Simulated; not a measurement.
**Ni: density, localisation and related maps**

The calculation's input:

```
crystal:
  lattice:
    - [2.4480228978, 0.048960458, 0.0]
    - [-1.1816104485, 2.0955697896, 0.0]
    - [0.0, 0.0, 4.07280757]
  atoms:
    - { symbol: Ni, position: [0.6666666667, 0.3333333333, 0.75], spin: 1.0 }
    - { symbol: Ni, position: [0.3333333333, 0.6666666667, 0.25], spin: 1.0 }
hamiltonian:
  xc: pbesol
  pseudopotentials: { kind: paw }
magnetization:
  spin_polarized: true
kpoints:
  mp_grid: { grid: [10, 10, 6] }
  band_path:
    path:
      - [[0.0, 0.0, 0.0], [0.5, 0.0, 0.0], [0.6661329064, -0.3446273242, 0.0], [0.5, -0.5, 0.0], [0.5, -0.5, 0.5], [0.3338670936, -0.6553726758, 0.5], [0.0, -0.5, 0.5], [0.0, -0.5, 0.0], [0.3338670936, -0.6553726758, 0.0]]
      - [[0.6661329064, -0.3446273242, 0.5], [0.5, 0.0, 0.5], [0.0, 0.0, 0.5]]
      - [[0.5, 0.0, 0.0], [0.5, 0.0, 0.5]]
    npoints: 14
scf:
  occupations: { method: fermi_dirac, width: 0.05 }
  n_extra_bands: 6
output:
  forces: true
  stress: true
  eigenvalues: true
  fatbands: false
  write_density: true
  write_potential: true
  elf: true
  volumetric_format: npy
```

Command:

```sh
dft run input.yaml --threads 2 --pin off --max-ram 5632MiB --backend cpu --events-out ev --progress --plain --runs-dir out
```

Below, planes, directions and counts refer to the conventional cell (a = 2.41 Å, b = 4.07 Å, c = 2.45 Å, α = 90.00°, β = 118.27°, γ = 90.00°).

Space group P2₁/m; a cell that goes back to a database of computed crystals (as listed there, or changed since), not necessarily the ambient phase; computed pressure about −3 GPa in this cell; spin-polarised.

Method: Kohn-Sham DFT of a periodic cell, PBEsol, built-in PAW.

Core electrons are frozen (PAW), and the valence fields are smoothed inside the atomic spheres.

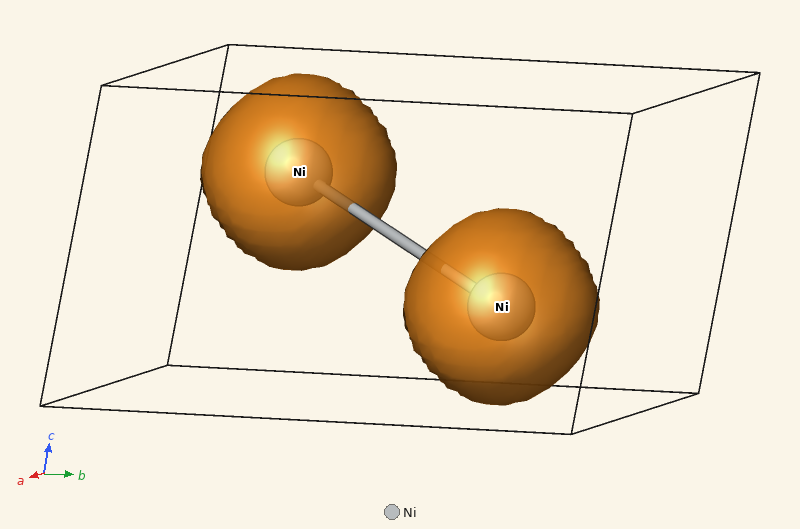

Figure 1. Isosurfaces of the spin density at +0.1 (orange) and −0.1 e/Å³ (purple), seen slightly off an axis. Sticks mark near contacts.

> Where is the spin, and how is it ordered?

The largest spin moments sit on Ni: +0.7 μB (×2) in one cell of 2 atoms: parallel moments (a ferromagnetic arrangement) in this solution. The cell of the calculation (2 atoms) carries 1.3 μB of net spin moment. Only one sign reaches the isovalue.

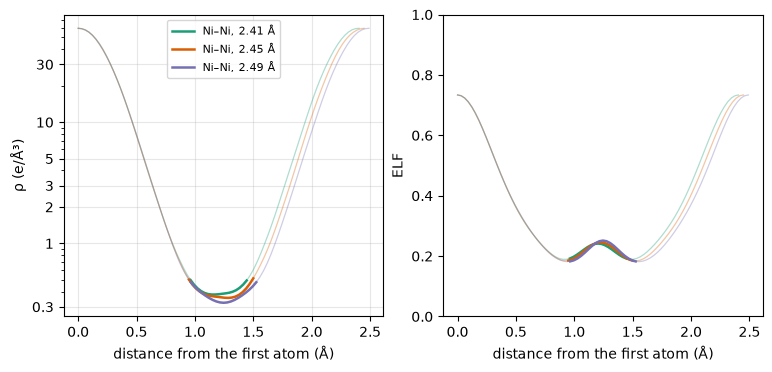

Figure 2. Valence pseudo-density and electron localisation function along straight lines between neighbouring atoms. Thin, pale parts lie inside the atomic spheres.

> Compare the contacts.

Ni–Ni (2.41 Å): ρ at the midpoint is about 0.38 e/Å³; the ELF is about 0.25 at the midpoint (no shared electron pair shows on this line).
Ni–Ni (2.45 Å): the density is about 0.36 e/Å³ at the midpoint; the ELF is about 0.25 at the midpoint: no shared electron pair shows on this line.
Ni–Ni (2.49 Å): ρ at the midpoint is about 0.32 e/Å³; the ELF is about 0.25 at the midpoint; no localised pair shows between them.

> Does the calculation make it a metal, or give it a gap?

It is gapless in this calculation (a metal or semimetal).

The PBEsol band structure behind this (2 atoms in its input) needed 12 s on 2 threads of Arm Neoverse V2, with a peak memory of 0.46 GiB. The host was shared, so the time is rough. The program was a development build.
